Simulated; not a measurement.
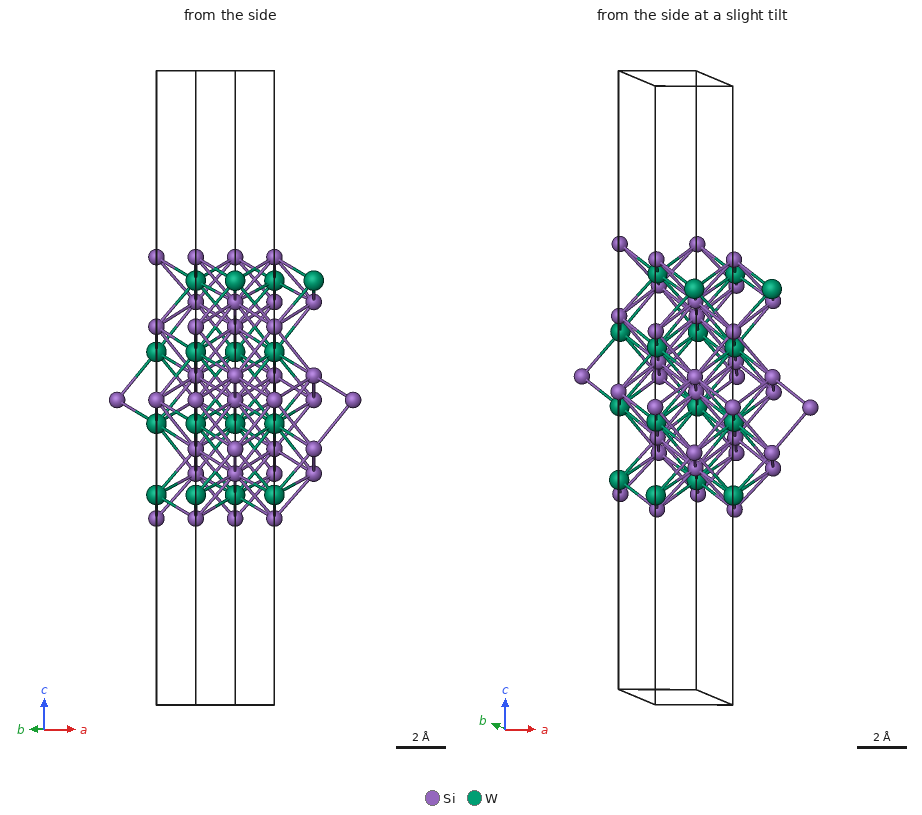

A ball-and-stick picture of a periodic slab, seen from the side and from the side at a slight tilt. The surface normal points up in side views; the box is the simulation cell. 2×2 cells are drawn in the plane, with atoms at the edges repeated.

The cell holds 8 Si, 4 W. The slab was cut from bulk Si2W (I4/mmm).

How is each face terminated?

Answer. The top face ends in Si, the bottom face in Si. The two faces are alike.

How far does the slab extend along the normal?

Answer. About 11 Å from the lowest to the highest atom, with about 15 Å of vacuum to the next image.

Count the planes and say what each contains, starting at the top.

Answer. Twelve planes: Si / W / Si / Si / W / Si / Si / W / Si / Si / W / Si.

Index the surface.

Answer. (1 0 1).

Run with DFT r2SCAN, scalar-relativistic, plane waves, PAW and these settings: plane-wave cutoff 500 eV, k-mesh 12×8×1, Gaussian smearing of 0.1 eV, no spin polarisation.

How large is the work function at the top and at the bottom?

Answer. 5.13 eV on both faces.

Origin of the cell: a structure based on an entry of the Crystallography Open Database, from which, or from its relaxed cell, a slab was cut. The atoms were relaxed in a fixed cell with the program, DFT r2SCAN, scalar-relativistic, plane waves, PAW.

Cost: the r2SCAN relaxation behind this (12 atoms in its input) took 5.2 min (wall time) on 2 threads of Intel Xeon 6975P-C (Granite Rapids), with a peak memory of 2.1 GiB. Launch command: `dft run input.yaml --threads 2 --pin off --max-ram 5120MiB --backend cpu --events-out ev --progress --plain --runs-dir out`. The host was shared, and the program was a development build.
